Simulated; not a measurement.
# Bi (I4/mmm): a series of runs

One crystal, Bi, is run at these levels: PBEsol; tasks: band structure.

Everything below comes from runs of the program. Logs are shortened: lines on timing, memory, paths and dates and some standing lists are left out, and cuts for length are marked.

## (1) Starting point

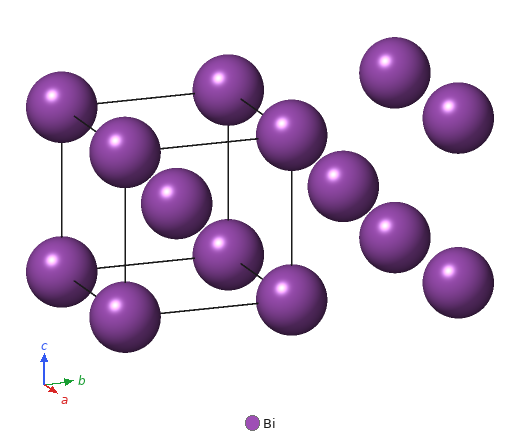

The structure, seen slightly off an axis (bismuth purple).

This isn't the form of Bi at room conditions, which is rhombohedral.

## (2) Band structure, PBEsol, 29.87 Å³/atom

Contents of input.yaml:

```yaml
crystal:
  lattice:
    - [-1.9814305318, 1.9814305318, 1.9021733105]
    - [1.9814305318, -1.9814305318, 1.9021733105]
    - [1.9814305318, 1.9814305318, -1.9021733105]
  atoms:
    - { symbol: Bi, position: [0.0, 0.0, 0.0] }
hamiltonian:
  xc: pbesol
  pseudopotentials: { kind: paw }
kpoints:
  mp_grid: { grid: [8, 8, 8] }
  band_path:
    path:
      - [[0.0, 0.0, 0.0], [0.0, 0.0, 0.5], [-0.5, 0.5, 0.5], [0.0, 0.0, 0.0], [0.4804, 0.4804, -0.4804], [0.25, 0.25, 0.25], [0.0, 0.5, 0.0], [-0.4804, 0.5196, 0.4804], [-0.5, 0.5, 0.5]]
      - [[0.0, 0.0, 0.5], [0.25, 0.25, 0.25]]
    npoints: 14
scf:
  occupations: { method: fermi_dirac, width: 0.05 }
  n_extra_bands: 6
output:
  forces: true
  stress: true
  eigenvalues: true
  fatbands: true
```

Potentials or basis: built-in PAW.

Command:

```
$ dft run input.yaml --threads 2 --pin off --max-ram 5632MiB --backend cpu --events-out ev --progress --plain --runs-dir out
```

The log of the run:

```text
Warning: RAYON_NUM_THREADS=2 ignored (pool sized by the plan → 2); use --threads N
scf.n_extra_bands = 6 over 8 filled bands (N_el = 15.0): the run solves 14 bands
Engine: dft, x86_64-unknown-linux-gnu
Pseudopotentials: kind: paw
Pseudopotential: Bi, paw, valence charge 15, recommended cutoff 420 eV (normal), Bi.paw
Functional definition: PBEsol
  exchange = pbesol_x
  correlation = pbesol_c
Crystal: 1 atoms, lattice volume = 29.872 Å³
Basis set: ecut = 420 eV, 587 PW (Γ), exchange–correlation on 48×48×48 points (8 copies of the dense FFT grid, shifted against one another)
Bands: 14, of which v1, the nominal top of the filled ones, is band 8 counted from 1 (7 counted from 0)
Symmetry: 16 space group operations
Space group: I4/mmm (ITA 139), of the structure as read, at distance tolerance 3.1e-5 Å
k-points: 59 of 512
Non-local potential: Bi, projectors of the file, l = 0: 2, l = 1: 2, l = 2: 2, l = 3: 2
PAW form: soft (Blöchl's): semilocal exchange-correlation on the pseudo side does not see the compensation charge
PAW frozen core: Bi, regenerated for the run's functional, and the local potential with it (the file was generated under x = pbe(κ = 0.804, μ = 0.2195149727645171), c = pbe(β = 0.06672455060314922))
PAW one-centre angular grid: Bi, 590 points (default); XC on 64 Gauss nodes
Initial density: superposition of atomic densities (neutral atoms: chi_scale 0, normalization atom), corrected by the library's trained network
Initial wavefunctions: pseudopotential atomic-orbital guess
Functional: x = pbesol(κ = 0.804, μ = 0.12345679012345678), c = pbesol(β = 0.046)
SCF iter   1: F=—  HF=-12241.891675 eV  |F-HF|=—  |Δ(HF+E_count)|=         —  Δρ=9.21e-4  dr2=2.22e-4  ethr=1.77e-3  ⟨swp⟩=5.9  Hψ=4720  notcnv=0  defer=17
preconditioner: auto → none  [insulator: Δε(μ)=0.143 eV  Ē_g=26.516 eV  σ=0.050 eV  W_gap=0.54  n_scr=12 (ndim 8)  ℏωp=26.3 eV  f_vac=0.000  D(μ)=0.69/eV (n_scr^D=0)  ε∞_Penn≈2.0]
SCF iter   2: F=—  HF=-12241.891039 eV  |F-HF|=—  |Δ(HF+E_count)|=   6.36e-4  Δρ=4.84e-4  dr2=5.72e-5  ethr=1.48e-6  ⟨swp⟩=2.4  Hψ=1777  notcnv=0  defer=57
SCF iter   3: F=—  HF=-12241.891051 eV  |F-HF|=—  |Δ(HF+E_count)|=   1.26e-5  Δρ=2.78e-4  dr2=2.27e-5  ethr=3.81e-7  ⟨swp⟩=2.0  Hψ=1179  notcnv=0  defer=57
SCF iter   4: F=—  HF=-12241.891038 eV  |F-HF|=—  |Δ(HF+E_count)|=   1.32e-5  Δρ=2.73e-5  dr2=2.90e-7  ethr=1.52e-7  ⟨swp⟩=2.0  Hψ=1163  notcnv=0  defer=57
iter 5 did not close the SCF: its close was put off for the readings that it lacked (scf_convergence_deferred on its scf_iter line)
SCF iter   5: F=-12241.891038 eV  HF=-12241.891038 eV  |F-HF|=1.07e-8  |Δ(HF+E_count)|=   1.45e-7  Δρ=5.43e-6  dr2=1.00e-8  ethr=1.93e-9  ⟨swp⟩=2.2  Hψ=1127  notcnv=0  defer=57
SCF iter   6: F=-12241.891038 eV  HF=-12241.891038 eV  |F-HF|=7.75e-10  |Δ(HF+E_count)|=   6.74e-9  Δρ=1.50e-6  dr2=7.05e-10  ethr=6.69e-11  ⟨swp⟩=7.6  Hψ=3754  notcnv=0
SCF 1 converged in 6 iterations: F = -12241.891038 eV  dr2 = 7.05e-10
NSCF: frozen V_eff on 128 k-points
SCF converged after 6 iterations
Free energy (F): -12241.891038 eV
Harris-Foulkes:  -12241.891038 eV  (|F-HF|=7.75e-10)
Internal energy: -12241.885119 eV  (E = F + TS)
E sigma→0 (E₀):  -12241.888079 eV
Entropy (-TS):   -0.005918 eV (-5.918 meV/atom)
Fermi energy:    12.333682 eV
--- Per-component energies (eV) ---
  E_band       = -74.559371
  E_kinetic    = 302.814912
  E_local      = -1369.870008  (includes V_loc(G=0)·N_el)
  E_nonlocal   = 562.008527
  E_hartree    = 431.156053
  E_xc         = -150.583172
  E_vxc        = -144.544006  (∫ρ·V_xc dr)
  E_paw        = -10509.509502  (= ΣΔE_a)
  E_vpaw       = -287.279362  (= ΣTr[D̂ρ^β])
  E_aug_tail   = -0.000468  (compensation charges beyond the density's cutoff)
  E_ewald      = -1507.991214
  E_core_change = 0.089752  (= ΣΔE_core)
  E_smearing   = -0.005918  (= −TS)
  E_closure    = 0.000000  (closes the sum)
  Σ components = -12241.891038   (vs F -12241.891038, Δ=0.00e0)
--- Forces (eV/Å), atoms counted from 1 ---
  atom   1  Bi    -0.00000000    -0.00000000     0.00000000
  max |Σ_I F_I| component: 9.24e-33 eV/Å
--- Stress (GPa, compression-positive) ---
       -0.326602       0.000000       0.000000
        0.000000      -0.326602      -0.000000
        0.000000      -0.000000       0.949930
  P = ⅓ Tr σ = 0.0989 GPa (0.989 kbar)
--- Band table (eV; the first three rows and the last of 59) ---
  k-point 0: bands = ["-10.7582", "-10.7461", "-10.7461", "-10.6140", "-10.5915", "-1.5619", "17.5859", "17.5859", "17.8200", "21.8832", "22.5864", "22.5864", "23.0617", "23.6909"]
  k-point 1: bands = ["-10.7522", "-10.7455", "-10.7126", "-10.6219", "-10.5944", "-1.2714", "15.0254", "17.0287", "17.4238", "21.0391", "22.1274", "22.2625", "23.2985", "25.2044"]
  k-point 2: bands = ["-10.7670", "-10.7222", "-10.6350", "-10.6308", "-10.6015", "-0.4259", "11.3636", "15.6402", "16.9460", "19.7133", "21.1484", "22.4689", "24.1419", "27.9413"]
  k-point 58: bands = ["-10.7714", "-10.7590", "-10.5341", "-10.5341", "-10.5219", "4.0073", "10.1322", "10.1322", "10.8233", "15.5540", "15.9407", "27.6691", "30.1610", "30.1610"]
```

It took 1.4 s on 2 threads of Intel Xeon Platinum 8488C (Sapphire Rapids), shared host; peak memory 0.36 GiB.

What came out:

| Quantity | Value |
| --- | --- |
| Free energy | -12241.8910 eV |
| Pressure | 0.1 GPa |
| Band gap on the k mesh | none (metal or under the smearing width) |

Caveat: spin-orbit coupling is left out, which moves the levels of the heavy elements.

## (3) Band structure, PBEsol, 30.49 Å³/atom

Contents of input.yaml:

```yaml
crystal:
  lattice:
    - [-1.9814305318, 1.9814305318, 1.9418019212]
    - [1.9814305318, -1.9814305318, 1.9418019212]
    - [1.9814305318, 1.9814305318, -1.9418019212]
  atoms:
    - { symbol: Bi, position: [0.0, 0.0, 0.0] }
hamiltonian:
  xc: pbesol
  pseudopotentials: { kind: paw }
kpoints:
  mp_grid: { grid: [8, 8, 8] }
  band_path:
    path:
      - [[0.0, 0.0, 0.0], [0.0, 0.0, 0.5], [-0.5, 0.5, 0.5], [0.0, 0.0, 0.0], [0.4901, 0.4901, -0.4901], [0.25, 0.25, 0.25], [0.0, 0.5, 0.0], [-0.4901, 0.5099, 0.4901], [-0.5, 0.5, 0.5]]
      - [[0.0, 0.0, 0.5], [0.25, 0.25, 0.25]]
    npoints: 14
scf:
  occupations: { method: fermi_dirac, width: 0.05 }
  n_extra_bands: 6
output:
  forces: true
  stress: true
  eigenvalues: true
  fatbands: false
```

Potentials or basis: built-in PAW.

Command:

```
$ dft run input.yaml --threads 2 --pin off --max-ram 5632MiB --backend cpu --events-out ev --progress --plain --runs-dir out
```

Run time: 1.2 s. Hardware: 2 threads of Intel Xeon Platinum 8488C (Sapphire Rapids), shared host; peak memory 0.35 GiB.

It converged, with:

```yaml
Free_energy: -12241.8912 eV
Pressure: -1.1 GPa
Band_gap_on_the_k_mesh: none (metal or under the smearing width)
```

Caveat: spin-orbit coupling is left out, which moves the levels of the heavy elements.
